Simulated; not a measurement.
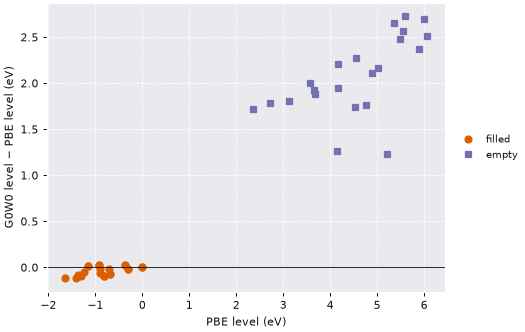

Change of each level from PBE to G0W0 against its PBE energy, both sets counted from their own valence top.

System: rocksalt CaS, space group Fm-3m, 2 atoms in the primitive cell, relaxed with r2SCAN; cubic a = 5.696 Å. Starting point: PBE, built-in PAW set, no spin polarisation, no spin-orbit coupling, 6×6×6 k mesh, 420 eV cutoff, fixed occupations. Many-body step: G0W0 with empty bands 137, screening cutoff 120 eV and frequency treatment contour deformation.

### By how much does the gap open?

Over the k points that were corrected, the smallest gap goes from 2.36 eV in PBE (Γ to X) to 4.08 eV in G0W0 (Γ to X), a change of +1.72 eV (+73 %).

### Is the correction a rigid shift of the empty levels?

Counted from the valence top, the lowest empty level moves by +1.72 eV at X, +1.26 eV at Γ and +1.23 eV at L; over the 11 points that were corrected the shifts run from +1.23 to +2.11 eV: a spread of 0.88 eV on a mean of 1.77 eV, so one scissor shift doesn't describe this level. Only two empty levels a point were corrected, so a higher one could drop under them. The top filled level also moves against the valence top, by −0.09 eV at X.

### What are the quasiparticle weights at the band edges?

The quasiparticle weight (renormalisation factor) lies between 0.75 and 0.81 for the top filled and first empty levels.

```csv
k point,PBE direct gap (eV),G0W0 direct gap (eV)
X,3.17,4.98
Γ,4.15,5.41
L,6.36,7.58
```

The k mesh is thin for GW. Bands, cutoffs and mesh are finite, so these values aren't at the basis limit.

The run behind this (2 atoms in its input) took 14 s of wall time on one NVIDIA H100 GPU, with 2 threads of AMD EPYC 7R13 (Zen 3). The host was shared with other jobs. The program was a development build.
